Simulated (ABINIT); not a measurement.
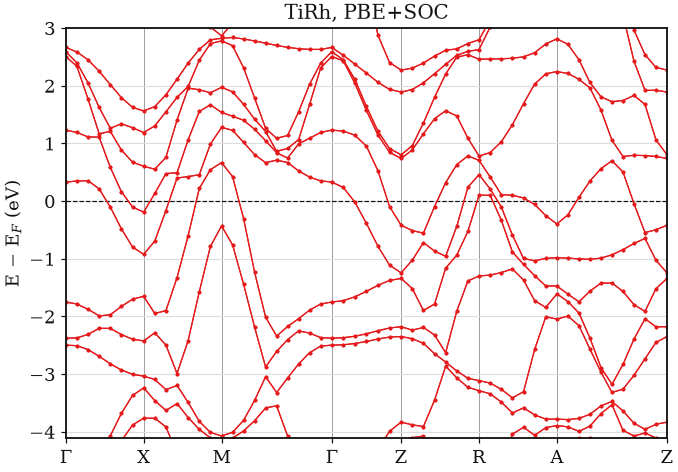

Band structure. Energies are counted from the Fermi level. The path runs straight from each named point to the next.

> What lattice type does the k path imply?

A primitive tetragonal lattice: the path Γ–X–M–Γ–Z–R–A–Z runs through the special points of its Brillouin zone.

This input was run:

```
# Datasets: ground state, then fixed potential
ndtset 2

# Pseudopotentials
pp_dirpath "./"
pseudos "Rh.GGA_PBE-JTH.xml, Ti.GGA_PBE-JTH.xml"

# Structure
acell 3*1.0
rprim
     5.6465016604     0.0000000000     0.0000000000
     0.0000000000     5.6465016604     0.0000000000
     0.0000000000     0.0000000000     6.3305825175
ntypat 2
znucl 45 22
natom 2
typat 1 2
xred
     0.0000000000     0.0000000000     0.0000000000
     0.5000000000     0.5000000000     0.5000000000

# Plane-wave basis
ecut 435.382180 eV
pawecutdg 32.0
pawxcdev 0

# Exchange and correlation
ixc 11

# Bands and occupations
occopt 3
tsmear 0.05 eV

# Spin
nspinor 2
nspden 1
pawspnorb 1

# SCF cycle
nstep 100

# Output
iomode 3
prtwf 0
prteig 0
prtebands 0
enunit 1
prtden1 1

# Dataset 1
kptopt1 4
ngkpt1 9 9 8
nshiftk1 1
shiftk1 0.0 0.0 0.0
nband1 38
tolvrs1 1.0e-9

# Dataset 2: bands along G-X-M-G-Z-R-A-Z
iscf2 -2
getden2 1
nband2 50
nbdbuf2 8
tolwfr2 1.0e-11
kptopt2 -7
ndivsm2 6
prteig2 1
prtvol2 -3
kptbounds2
     0.0000000000     0.0000000000     0.0000000000
     0.0000000000     0.5000000000     0.0000000000
     0.5000000000     0.5000000000     0.0000000000
     0.0000000000     0.0000000000     0.0000000000
     0.0000000000     0.0000000000     0.5000000000
     0.0000000000     0.5000000000     0.5000000000
     0.5000000000     0.5000000000     0.5000000000
     0.0000000000     0.0000000000     0.5000000000
```

System: TiRh, space group P4/mmm (No. 123), 2 atoms in the cell.

Method: PBE, JTH PAW PBE v2.0, spin-orbit coupling, no magnetisation, 9×9×8 k mesh, 435 eV cutoff, Fermi-Dirac smearing of 0.05 eV (ABINIT).

> Is there a gap at the Fermi level?

A metal: 6 spinor bands cross the Fermi level along this path (the two partners of a degenerate pair count as two).

> Which levels at Γ lie nearest to the Fermi level?

At Γ the nearest levels lie 1.75 eV below and 0.33 eV above the Fermi level.

> On which lines of the path do bands cross the Fermi level?

Bands cross the Fermi level on every line of the path.

Bands are joined in order of energy, so crossings between the computed points show as kinks or gaps.

Cost: the PBE band structure with spin-orbit coupling behind this (2 atoms in its input) took 5.1 min of wall time on one thread of Arm Neoverse V2. Command: `abinit run.abi > log 2>&1`. The host was shared, so the time is rough.
